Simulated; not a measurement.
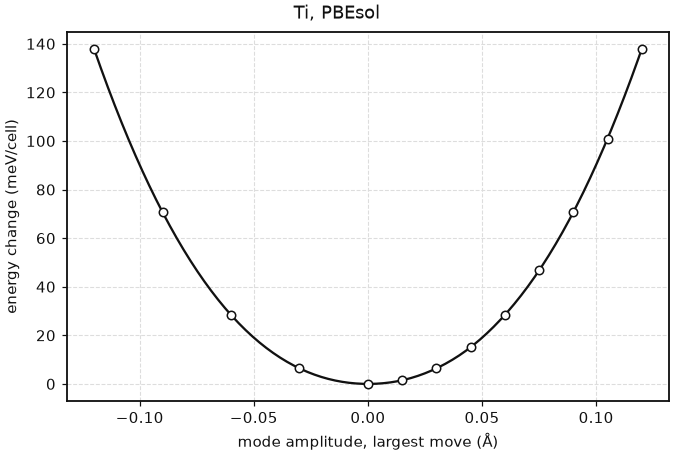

The picture above shows the energy change against mode amplitude for Ti, space group P6_3/mmc (No. 194).

Structure:
```xyz
2
Lattice="2.9004 0.0000 0.0000 -1.4502 2.5119 0.0000 0.0000 0.0000 4.5910" Properties=species:S:1:pos:R:3 pbc="T T T"
Ti    0.0000    1.6746    1.1477
Ti    1.4502    0.8373    3.4432
```

Displacement pattern for amplitude 1 (x, y, z for each atom, in the order of the cell):
| atom | x | y | z |
| --- | --- | --- | --- |
| Ti1 | 0.00 | 0.00 | 1.00 |
| Ti2 | 0.00 | 0.00 | −1.00 |

Computed with an electronic-structure code: a normal mode of the cell frozen into a crystal at growing amplitude, by plane-wave density functional theory with PAW datasets, free energies less that of the undisturbed cell; scalar-relativistic. Level: PBEsol, no spin polarisation.

wave cutoff 420 eV; k mesh 24×24×14; occupations Gaussian; smearing width 0.15 eV; k shift (0, 0, 0) (mesh steps); start relaxed.

The points at mode amplitude −0.09, −0.03, 0.06 and 0.12 follow from computed ones by symmetry.

Does the undistorted structure sit at the bottom of the curve?

Yes: the energy rises on both sides of the starting structure, which is therefore a minimum along this path.

What does the calculation give for the phonon wavenumber?

196 cm⁻¹.

Cost: 9 of the runs behind this (PBEsol single point; inputs of 2 atoms) needed 4 to 7.7 s of wall time each (median 4.2 s), on 1 to 2 threads of AMD EPYC 9R45 (Zen 5) or Intel Xeon 6975P-C (Granite Rapids). Launch command of the longest: `dft run input.yaml --threads 1 --pin off --max-ram 2560MiB --backend cpu --events-out ev --progress --plain --runs-dir out`. The hosts were shared with other jobs. The program was a development build.
